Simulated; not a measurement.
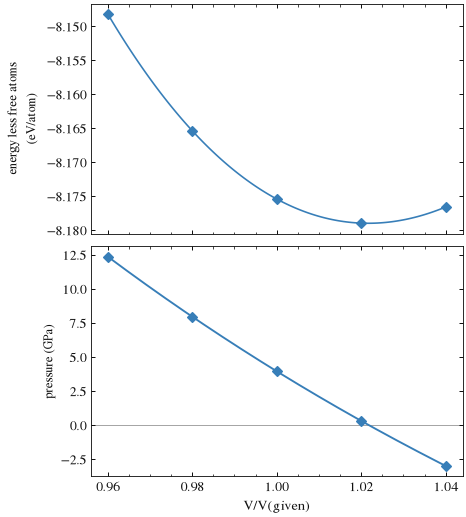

The plot gives the computed energy less free atoms and pressure against V/V(given) for V, space group Fm-3m (No. 225).

Cell as given: a = 2.680 Å, b = 2.680 Å, c = 2.680 Å, α = 60.00°, β = 60.00°, γ = 60.00°; 1 atom.

Calculation: periodic Kohn-Sham DFT of a crystal at fixed atoms, scaled to the stated factor times the given cell; pressure positive in compression, energy less spherical unpolarised free atoms. Level: PBE, collinear spin. The state reached is without moments.

method all-electron LAPW; relativity scalar; k mesh 15×15×15; occupations Fermi–Dirac; smearing width 0.08 eV; basis error target 1 (meV/atom); nucleus Gaussian.

V(given) is 13.61 Å³/atom.

### How stiff is the solid, and where is its volume at rest?

A third-order Birch–Murnaghan fit gives V0 = 13.91 Å³/atom, B0 = 177 GPa and B′ = 3.7.

### How does the pressure vary with V/V(given)?

It falls from 12.4 GPa at V/V(given) 0.96 to −3.0 GPa at 1.04, and changes sign near 1.02.

Time and hardware: 5 timed runs behind this took 15 to 17 s of wall time each (median 15 s), on one thread (processor not recorded). The program was a development build.
